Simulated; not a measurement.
# Run report: RbO$_{2}$, band-structure calculation

The run: band-structure calculation of RbO$_{2}$ (3 atoms in the cell). Method and program: DFT PBE, scalar-relativistic, plane waves, PAW, no spin polarisation.

The structure derives from an entry of the Crystallography Open Database. Figures and captions count atoms from 1; the log counts them from 0 in places.

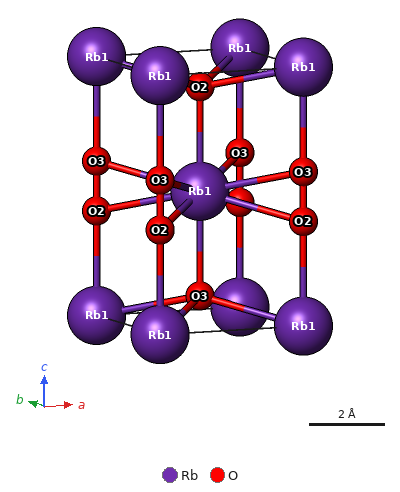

*The structure as given in the input (ball-and-stick view of the cell 2 times as large as that of the calculation, set on its symmetry axes, seen slightly off an axis; atoms are numbered from 1 in the order of the input).*

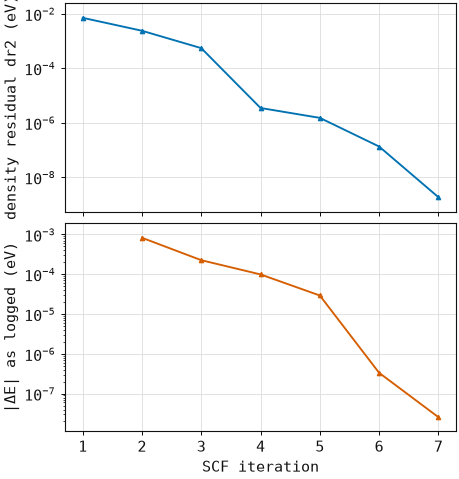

*Convergence of the self-consistent field: density residual dr2 and size of the energy change against the SCF iteration.*

The residual falls at every step.

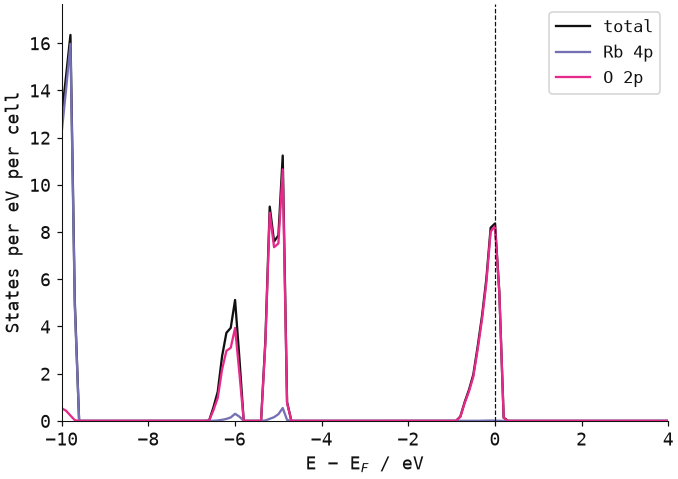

*Density of states (projected on Löwdin-orthogonalised atomic shells), with energies from the Fermi level.*

There are states at the Fermi level: a metal at this level of theory.

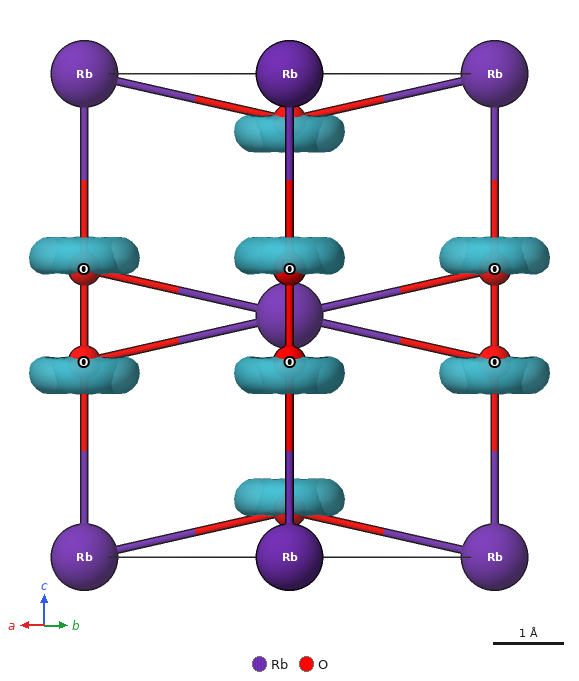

*Isosurface of the electron localisation function at 0.85 (cyan), seen along [110]. Only the valence region is drawn (cores and ρ < 0.01 e/Å³ removed). Sticks mark near contacts. The outline is the cell set on symmetry axes.*

Rb–O (2.82 Å): the ELF is about 0.05 at the midpoint (a polar contact without a shared pair, in a metal). The fields are those of the smooth PAW valence density.

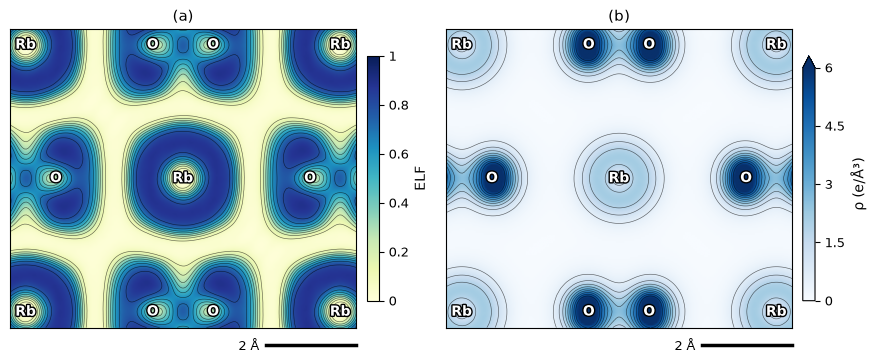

*(a) electron localisation function; (b) valence electron density on the (11̄0) plane of the conventional cell.*

Atoms in the plane: Rb and O. O–O (1.34 Å): ρ at the midpoint is about 2.6 e/Å³; the ELF peaks at about 0.75 between the atoms (a shared electron pair). Rb–O (2.82 Å): ρ at the midpoint is about 0.11 e/Å³; the ELF is about 0.05 at the midpoint; no shared pair; the contact is polar. Rb–O (3.04 Å): ρ is about 0.08 e/Å³ halfway; the ELF is about 0.05 at the midpoint; no shared pair; the contact is polar. Away from the nuclei the density in this plane falls to 0.02 e/Å³ at its lowest. The strong features right at Rb lie inside the PAW spheres (semicore, d or f shells) and say nothing about bonding.

The input and output of the run follow.

## Input file
```yaml
crystal:
  lattice:
    - [-2.0982301459, 2.0982301459, 3.4964799385]
    - [2.0982301459, -2.0982301459, 3.4964799385]
    - [2.0982301459, 2.0982301459, -3.4964799385]
  atoms:
    - { symbol: Rb, position: [0.0, 0.0, 0.0] }
    - { symbol: O, position: [0.4039205356, 0.4039205356, 0.0] }
    - { symbol: O, position: [0.5960794644, 0.5960794644, 0.0] }
basis:
  ecutwfc: 420
kpoints:
  mp_grid: { grid: [14, 14, 14] }
  band_path:
    path:
      - [[0.0, 0.0, 0.0], [0.0, 0.0, 0.5], [0.25, 0.25, 0.25], [0.0, 0.5, 0.0], [0.0, 0.0, 0.0], [0.5, 0.5, -0.5], [0.34002936, 0.65997064, -0.34002936]]
      - [[-0.34002936, 0.34002936, 0.34002936], [0.0, 0.0, 0.0]]
      - [[0.0, 0.0, 0.5], [-0.18005872, 0.18005872, 0.5]]
      - [[0.5, 0.5, -0.18005872], [0.5, 0.5, -0.5]]
    npoints: 14
hamiltonian:
  xc: pbe
scf:
  occupations: { method: gaussian, width: 0.1 }
  n_extra_bands: 7
output:
  forces: true
  stress: true
  eigenvalues: true
  populations: true
  dos: { projected: true, de: 0.02, nscf_kmesh: { grid: [21, 21, 21] } }
  bader: true
  write_density: true
  write_potential: true
  elf: true
  volumetric_format: npy
```

Command:
```bash
dft run input.yaml --threads 1 --pin off --max-ram 2560MiB --backend cpu --events-out ev --progress --plain --runs-dir out
```

## The program's output
```
scf.n_extra_bands = 7 over 11 filled bands (N_el = 21.0): the run solves 18 bands
Engine: dft, aarch64-unknown-linux-gnu
Pseudopotentials: kind: paw
Pseudopotential: Rb, paw, valence charge 9, recommended cutoff 420 eV (normal), Rb.paw
Pseudopotential: O, paw, valence charge 6, recommended cutoff 420 eV (normal), O.paw
Functional definition: PBE
  parameter kappa = 0.804
  parameter beta = 0.06672455060314922
  exchange = pbe_x(kappa = kappa, mu = beta*pi^2/3)
  correlation = pbe_c(beta = beta)
Crystal: 3 atoms, lattice volume = 61.574 Å³
Basis set: ecut = 420 eV, 1215 PW (Γ), exchange–correlation on 64×64×64 points (8 copies of the dense FFT grid, shifted against one another)
Bands: 18, of which v1, the nominal top of the filled ones, is band 11 counted from 1 (10 counted from 0)
Symmetry: 16 space group operations
Space group: I4/mmm (ITA 139), of the structure as read, at distance tolerance 3.9e-5 Å
k-points: 244 of 2744
Non-local potential: Rb, projectors of the file, l = 0: 3, l = 1: 2, l = 2: 2
Non-local potential: O, projectors of the file, l = 0: 2, l = 1: 2, l = 2: 1
PAW form: soft (Blöchl's): semilocal exchange-correlation on the pseudo side does not see the compensation charge
PAW one-centre angular grid: Rb, 110 points (default); XC on 64 Gauss nodes
PAW one-centre angular grid: O, 110 points (default); XC on 64 Gauss nodes
Initial density: superposition of atomic densities (neutral atoms: chi_scale 0, normalization atom), corrected by the library's trained network
Initial wavefunctions: pseudopotential atomic-orbital guess
Functional: x = pbe(κ = 0.804, μ = 0.2195149727645171), c = pbe(β = 0.06672455060314922)
SCF iter   1: F=—  HF=-4399.655222 eV  |F-HF|=—  |Δ(HF+E_count)|=         —  Δρ=3.02e-3  dr2=7.11e-3  ethr=1.77e-3  ⟨swp⟩=6.1  Hψ=27568  notcnv=0
preconditioner: auto → LDOS  [metal: Δε(μ)=0.003 eV  Ē_g=14.678 eV  σ=0.100 eV  W_gap=0.01  n_scr=14 (ndim 8)  ℏωp=19.5 eV  f_vac=0.122  D(μ)=7.72/eV (n_scr^D=128)  β→1.0]
SCF iter   2: F=—  HF=-4399.654395 eV  |F-HF|=—  |Δ(HF+E_count)|=   8.27e-4  Δρ=1.82e-3  dr2=2.38e-3  ethr=3.39e-5  ⟨swp⟩=3.0  Hψ=9426  notcnv=0  defer=8
SCF iter   3: F=—  HF=-4399.654168 eV  |F-HF|=—  |Δ(HF+E_count)|=   2.26e-4  Δρ=8.80e-4  dr2=5.48e-4  ethr=1.13e-5  ⟨swp⟩=2.9  Hψ=6588  notcnv=0  defer=8
SCF iter   4: F=—  HF=-4399.654069 eV  |F-HF|=—  |Δ(HF+E_count)|=   9.92e-5  Δρ=1.10e-4  dr2=3.48e-6  ethr=2.61e-6  ⟨swp⟩=2.2  Hψ=5699  notcnv=0  defer=8
SCF iter   5: F=—  HF=-4399.654040 eV  |F-HF|=—  |Δ(HF+E_count)|=   2.93e-5  Δρ=4.98e-5  dr2=1.51e-6  ethr=1.66e-8  ⟨swp⟩=2.0  Hψ=6511  notcnv=0  defer=8
SCF iter   6: F=—  HF=-4399.654039 eV  |F-HF|=—  |Δ(HF+E_count)|=   3.34e-7  Δρ=1.42e-5  dr2=1.34e-7  ethr=7.20e-9  ⟨swp⟩=2.3  Hψ=5127  notcnv=0  defer=8
SCF iter   7: F=-4399.654039 eV  HF=-4399.654039 eV  |F-HF|=1.51e-10  |Δ(HF+E_count)|=   2.57e-8  Δρ=2.33e-6  dr2=1.85e-9  ethr=4.76e-10  ⟨swp⟩=13.4  Hψ=30394  notcnv=0
SCF 1 converged in 7 iterations: F = -4399.654039 eV  dr2 = 1.85e-9
  greatest PAW one-centre occupation: 0.973 electrons in one spin orbital (limit 2), on the Rb atom at site 0 (counted from 0), in its partial waves of l = 0
NSCF: frozen V_eff on 130 k-points
NSCF: frozen V_eff on 726 k-points
SCF converged after 7 iterations
Free energy (F): -4399.654039 eV
Harris-Foulkes:  -4399.654039 eV  (|F-HF|=1.51e-10)
Internal energy: -4399.614860 eV  (E = F + TS)
E sigma→0 (E₀):  -4399.634450 eV
Entropy (-TS):   -0.039179 eV (-13.060 meV/atom)
Fermi energy:    3.674286 eV
--- Per-component energies (eV) ---
  E_band       = -141.381396
  E_kinetic    = 538.325119
  E_local      = -1434.530420  (includes V_loc(G=0)·N_el)
  E_nonlocal   = 269.979201
  E_hartree    = 457.047461
  E_xc         = -276.645694
  E_vxc        = -323.018727  (∫ρ·V_xc dr)
  E_paw        = -2932.341444  (= ΣΔE_a)
  E_vpaw       = -106.235867  (= ΣTr[D̂ρ^β])
  E_aug_tail   = 0.004571  (compensation charges beyond the density's cutoff)
  E_ewald      = -1021.453653
  E_smearing   = -0.039179  (= −TS)
  E_closure    = 0.000000  (closes the sum)
  Σ components = -4399.654039   (vs F -4399.654039, Δ=0.00e0)
--- Forces (eV/Å), atoms counted from 1 ---
  atom   1  Rb     0.00000000     0.00000000     0.00000000
  atom   2  O      0.00000000    -0.00000000    -0.00062692
  atom   3  O     -0.00000000    -0.00000000     0.00062692
  max |Σ_I F_I| component: 1.73e-18 eV/Å
--- Stress (GPa, compression-positive) ---
       -0.010259       0.000000       0.000000
        0.000000      -0.010259       0.000000
        0.000000       0.000000      -0.010362
  P = ⅓ Tr σ = -0.0103 GPa (-0.103 kbar)
--- Band table (eV; the first three rows and the last of 244) ---
  k-point 0: bands = ["-22.1455", "-19.3290", "-10.3421", "-6.1341", "-6.1341", "-6.0593", "-2.8885", "-1.1903", "-1.1903", "3.3146", "3.3146", "7.7201", "10.0602", "10.9254", "12.2237", "12.4026", "12.4026", "12.5722"]
  k-point 1: bands = ["-22.1405", "-19.3333", "-10.3478", "-6.1482", "-6.1261", "-6.0597", "-2.8755", "-1.2641", "-1.1902", "3.2919", "3.3538", "7.8769", "10.1990", "10.9070", "12.1304", "12.2838", "12.3729", "12.6472"]
  k-point 2: bands = ["-22.1269", "-19.3441", "-10.3640", "-6.1878", "-6.1221", "-6.0589", "-2.8381", "-1.4243", "-1.1874", "3.2281", "3.4549", "8.2971", "10.6036", "10.8545", "11.6579", "12.3274", "12.4403", "12.8415"]
  k-point 243: bands = ["-22.0938", "-19.3493", "-10.6811", "-6.2557", "-6.2557", "-5.9842", "-2.4611", "-1.2213", "-1.2213", "3.8368", "3.8368", "8.6766", "9.4479", "9.7428", "12.5336", "13.3317", "14.0354", "14.0354"]
--- Löwdin populations: 3 sites ---
  site symbol       q [e]
     0     Rb      8.1525
     1      O      6.3611
     2      O      6.3611
  spilling = 0.005962 (of n_electrons = 21.000000)
--- Bader charges: 3 sites ---
  site symbol  charge [e]  shift [e]
     0     Rb      0.8739     0.0000
     1      O     -0.4369     0.0000
     2      O     -0.4369     0.0000
  estimated error of the sums over rays = 1.1e-4 e
```

## File bader_charges.tsv
```
# site	symbol	x_ang	y_ang	z_ang	partial_charge_e	electrons	volume_ang3	relative_density_drop	shared_charge_e	partial_wave_shift_e
# quadrature_error_electrons = 1.1e-4
0	Rb	0.0000	0.0000	0.0000	0.87389	36.12611	26.43	-	0.87389	0.00000
1	O	0.0000	0.0000	2.8246	-0.43694	8.43694	17.57	-	-0.43694	0.00000
2	O	0.0000	0.0000	4.1684	-0.43694	8.43694	17.57	-	-0.43694	0.00000
```

## Summary

```json
{"quantity": "outcome", "value": "converged"}
{"quantity": "space group (tolerance 0.01 Å)", "value": "I4/mmm (139)"}
{"quantity": "electrons treated", "value": "21"}
{"quantity": "free energy", "value": "−4399.6540 eV"}
{"quantity": "Fermi energy", "value": "3.674 eV"}
{"quantity": "gap on the k-point mesh", "value": "none (metallic)"}
{"quantity": "pressure", "value": "−0.01 GPa"}
{"quantity": "largest force (length of the vector)", "value": "0.001 eV/Å"}
{"quantity": "hardware", "value": "1 thread of Arm Neoverse N1, 24 GiB of memory available, shared host"}
{"quantity": "wall time", "value": "96 s"}
{"quantity": "peak memory", "value": "0.68 GiB"}
```

## Remarks

The cell holds an odd number of electrons but the run has no spin polarisation.
